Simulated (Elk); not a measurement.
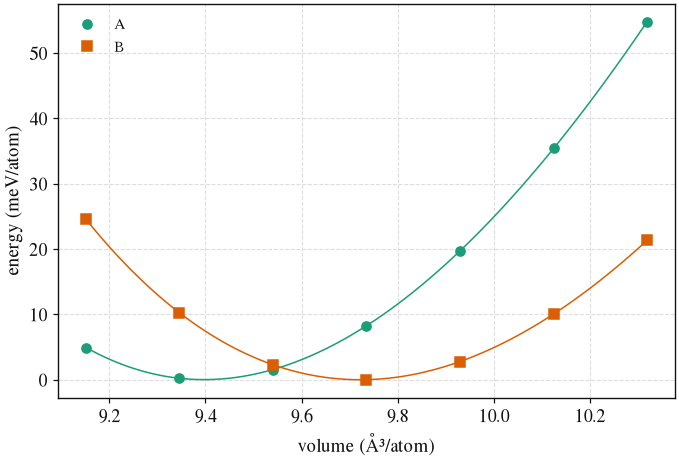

The figure compares two calculations of the energy against volume, each curve from its own zero. The first is for GaN, space group Fm-3m (No. 225).

The cell holds 2 atoms.

Computed with Elk 11.2.3 (patched build): all-electron LAPW DFT, no spin polarisation; energies at scaled volumes of the given cell, shape and fractions fixed, counted from the fit's minimum, third-order Birch-Murnaghan fit. Level: PBE.

- k mesh: 11×11×11
- occupations: Fermi–Dirac
- smearing width: 0.05 eV
- potentials: APW+lo converged
- program settings: rgkmax 10

In the second, the level changes from PBE to PBEsol.

**Which of A and B is the second calculation, and what did the change do?**

A. The equilibrium volume falls from 9.72 to 9.40 Å³/atom (−3.3 %) and the bulk modulus rises from 209 to 233 GPa (+11 %).

V0 and the bulk modulus come from third-order Birch–Murnaghan fits.

Wall times with 2 atoms in the input: PBEsol equation of state, 3.4 min on 2 threads of Intel Xeon 6975P-C (Granite Rapids); PBE single point, 9.8 min on 2 threads of Arm Neoverse N1. Launch command: `OMP_NUM_THREADS=2 elk`. This isn't a like-for-like benchmark. The hosts were shared, so the times are rough.
